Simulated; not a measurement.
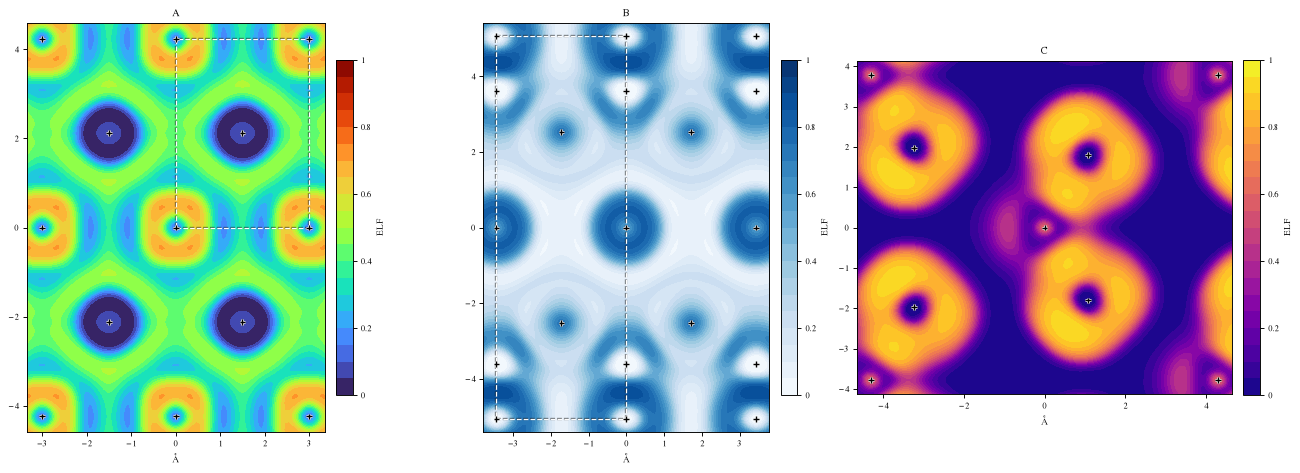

The electron localisation function of 3 systems, each on a plane through atoms (crosses mark nuclei in the plane).

Computed with an electronic-structure code, DFT, PAW plane waves, r2SCAN.

System 1: AlRu, the (11̄0) plane of the conventional cell. Space group Pm-3m; built by placing these elements on a known structure type; computed pressure about −3 GPa in this cell; computed without spin polarisation.

```cif
data_structure
_symmetry_space_group_name_H-M 'P 1'
_symmetry_Int_Tables_number 1
_cell_length_a 2.9976
_cell_length_b 2.9976
_cell_length_c 2.9976
_cell_angle_alpha 90.000
_cell_angle_beta 90.000
_cell_angle_gamma 90.000
_cell_volume 26.93
loop_
_atom_site_label
_atom_site_type_symbol
_atom_site_fract_x
_atom_site_fract_y
_atom_site_fract_z
_atom_site_occupancy
Ru1 Ru 0.50000 0.50000 0.50000 1
Al1 Al 0.00000 0.00000 0.00000 1
```

System 2: SiS$_{2}$, the (11̄0) plane of the conventional cell. Space group I-42d; not relaxed (largest force 0.5 eV/Å); computed pressure about 5 GPa in this cell.

```xyz
12
Lattice="5.3502 0.0000 0.0000 0.0000 5.3502 0.0000 0.0000 0.0000 8.6058" Properties=species:S:1:pos:R:3 pbc="T T T"
S     1.2156    1.3376    1.0757
S     3.8907    4.0127    5.3786
S     4.0127    1.4595    3.2272
S     1.3376    4.1346    7.5300
S     1.4595    1.3376    5.3786
S     4.1346    4.0127    1.0757
S     1.3376    3.8907    3.2272
S     4.0127    1.2156    7.5300
Si    0.0000    0.0000    0.0000
Si    2.6751    2.6751    4.3029
Si    0.0000    2.6751    2.1514
Si    2.6751    0.0000    6.4543
```

System 3: YbNi$_{2}$B$_{2}$C, the (010) plane of the conventional cell. Space group I4/mmm; built by placing these elements on a known structure type; not relaxed (largest force 0.8 eV/Å); computed pressure about 13 GPa in this cell; computed without spin polarisation; no Hubbard U on the f states and no spin–orbit coupling.

### Match each panel to its system.

Panel A is system 1, AlRu: the plane holds Ru and Al. Al–Ru (2.60 Å): the ELF is about 0.40 at the midpoint. Panel B is system 3, YbNi$_{2}$B$_{2}$C: the plane holds C, B, Yb and Ni. B–C (1.44 Å): the ELF peaks at about 0.90 between the atoms. Panel C is system 2, SiS$_{2}$: the plane holds S and Si. Si–S (2.10 Å): the ELF peaks at about 0.90 between the atoms; localised, covalent bonding.

Timing: 3 timed runs behind this (inputs of 2 to 6 atoms) needed 10 s to 2.5 min of wall time each, on one thread (processor not recorded). The program was a development build.
